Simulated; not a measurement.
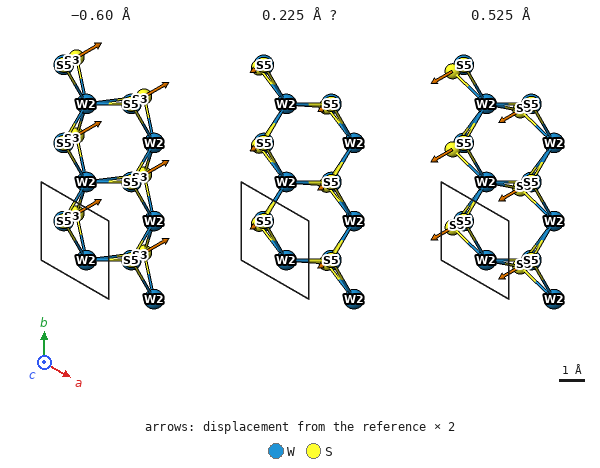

Solid WS2 (P6_3/mmc): an S atom (one in each cell of 6 atoms) is moved towards the nearest copy of atom 3 (S) at 3.180 Å, all else fixed. The picture is a ball-and-stick view of the cell of the calculation, repeated 2 × 3 × 1 with one cell outlined, seen along the c axis. Orange arrows: displacements from the reference.

Level of theory: DFT PBEsol, scalar-relativistic, plane waves, PAW. (plane-wave cutoff 420 eV; k-point mesh 12 × 12 × 4; occupations gaussian; smearing width 0.05 eV; no spin polarisation). Energies (free energies at the smearing named) are counted from the cell as listed in its source, which wasn't relaxed.

```json
{"displacement (Å)": "−0.600", "E − E(ref) (meV/cell)": "1472"}
{"displacement (Å)": "−0.300", "E − E(ref) (meV/cell)": "388"}
{"displacement (Å)": "0.000", "E − E(ref) (meV/cell)": "0"}
{"displacement (Å)": "0.075", "E − E(ref) (meV/cell)": "25"}
{"displacement (Å)": "0.150", "E − E(ref) (meV/cell)": "98"}
{"displacement (Å)": "0.225", "E − E(ref) (meV/cell)": "?"}
{"displacement (Å)": "0.375", "E − E(ref) (meV/cell)": "602"}
{"displacement (Å)": "0.450", "E − E(ref) (meV/cell)": "858"}
{"displacement (Å)": "0.525", "E − E(ref) (meV/cell)": "1150"}
```

> Estimate the missing energy from the other rows, and compare with the calculation.

A straight line between the two neighbours gives 266 meV/cell. A cubic through the four nearest rows (0.075, 0.150, 0.375, 0.450) gives, with Lagrange weights, (−0.3000)(25) + (1.0000)(98) + (0.5000)(602) + (−0.2000)(858) = 220 meV/cell. The calculation gives 220 meV/cell, so the cubic is right to the digits shown and the straight line 46 meV/cell too high, as the curve bends upwards here.

The whole profile:

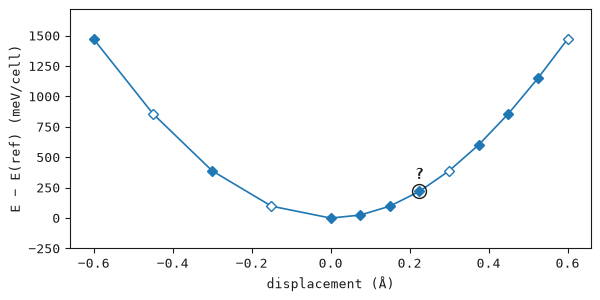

Limits of the set-up: layers or molecules are held without a dispersion correction, so any spacing between them is unreliable.

Run times: 9 of the runs behind this (PBEsol single point; inputs of 6 atoms) needed 5 to 68 s of wall time each (median 44 s), on 2 threads of Arm Neoverse V2. Launch command: `dft run input.yaml --threads 2 --pin off --max-ram 5120MiB --backend cpu --events-out ev --progress --plain --runs-dir out`. The hosts were shared with other jobs. The program was a development build.
